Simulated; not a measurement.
System: AlO₂, space group Pnma (No. 62).

The given structure:
```xyz
12
Lattice="9.2604 0.0000 0.0000 0.0000 2.8826 0.0000 0.0000 0.0000 4.7887" Properties=species:S:1:pos:R:3 pbc="T T T"
Al    1.4962    0.7206    4.5681
Al    7.7642    2.1619    0.2206
Al    3.1340    2.1619    2.1737
Al    6.1264    0.7206    2.6150
O     7.1605    0.7206    1.1420
O     2.0999    2.1619    3.6467
O     6.7301    2.1619    3.5364
O     2.5303    0.7206    1.2523
O     8.9379    0.7206    4.0551
O     0.3226    2.1619    0.7336
O     4.9528    2.1619    1.6608
O     4.3076    0.7206    3.1280
```

Input of one of the runs behind the figure:
```
crystal:
  lattice:
    - [9.2716135678, 0.0, 0.0]
    - [0.0, 2.8882515839, 0.0]
    - [0.0, 0.0, 4.7585630497]
  atoms:
    - { symbol: Al, position: [0.1609973394, 0.25, 0.945561858] }
    - { symbol: Al, position: [0.8390026606, 0.75, 0.054438142] }
    - { symbol: Al, position: [0.3390026606, 0.75, 0.445561858] }
    - { symbol: Al, position: [0.6609973394, 0.25, 0.554438142] }
    - { symbol: O, position: [0.7760286614, 0.25, 0.2498937898] }
    - { symbol: O, position: [0.2239713386, 0.75, 0.7501062102] }
    - { symbol: O, position: [0.7239713386, 0.75, 0.7498937898] }
    - { symbol: O, position: [0.2760286614, 0.25, 0.2501062102] }
    - { symbol: O, position: [0.963693049, 0.25, 0.8481480427], spin: 0.9 }
    - { symbol: O, position: [0.036306951, 0.75, 0.1518519573], spin: 0.9 }
    - { symbol: O, position: [0.536306951, 0.75, 0.3481480427], spin: 0.9 }
    - { symbol: O, position: [0.463693049, 0.25, 0.6518519573], spin: 0.9 }
basis:
  ecutwfc: 420
kpoints:
  mp_grid: { grid: [4, 12, 8] }
hamiltonian:
  xc: pbesol
scf:
  occupations: { method: gaussian, width: 0.1 }
output:
  forces: true
  stress: true
  eigenvalues: true
  populations: true
magnetization:
  spin_polarized: true
relax:
  adjacent_minimum: "off"
  f_tol: 0.005
  max_steps: 80
  cell: { stress_tol: 0.05 }
```

Run as:
```bash
dft run input.yaml --threads 2 --pin off --max-ram 5120MiB --backend cpu --events-out ev --progress --plain --runs-dir out
```

Computed with an electronic-structure code: third-order Birch-Murnaghan fit to density functional energies at scaled volumes of the given relaxed cell, shape and atoms relaxed at each volume (as far as symmetry leaves them free); energies count from the fitted minimum; plane waves with PAW datasets, Γ-centred k mesh. Level: PBEsol, collinear spin. The state reached is ferromagnetic.

wave cutoff 420 eV; k mesh 4×12×8; occupations Gaussian; smearing width 0.1 eV.

What does the calculation give for the energy above the minimum and pressure against volume? The volume takes the values 9.694, 10.013, 10.333, 10.652, 10.972, 11.292, 11.718 Å³/atom.

A third-order Birch–Murnaghan fit gives V0 = 10.64 Å³/atom, B0 = 85.5 GPa. The energy above the minimum is 15.0 meV/atom at volume 9.694 Å³/atom and 34.9 meV/atom at 11.718 Å³/atom; the lowest computed point is at volume 10.652 Å³/atom (−0.3 meV/atom), and no other minimum shows. The pressure goes from 2.87 GPa at volume 9.694 Å³/atom to −10.28 GPa at 11.718 Å³/atom, not monotonically, with a high of 3.40 GPa at 10.013 Å³/atom, and changes sign near 10.65 Å³/atom.

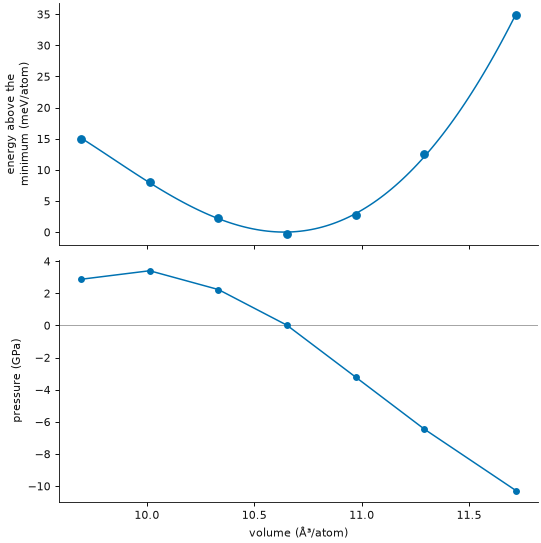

Limits of the calculation: a crossing between the sampled k points may be missed; the gap is small or closes, and spin-orbit coupling could change it; pressure derivative unusual.

Wall-clock times with 12 atoms in the input, where recorded: PBEsol fixed-volume relaxation (6 runs), 2 to 3.3 min each on 2 threads of Intel Xeon 6975P-C (Granite Rapids); PBEsol cell relaxation, 6.1 min on 2 threads of Arm Neoverse V1. Each time covers all that its run computed. The hosts were shared with other jobs. The program was a development build.
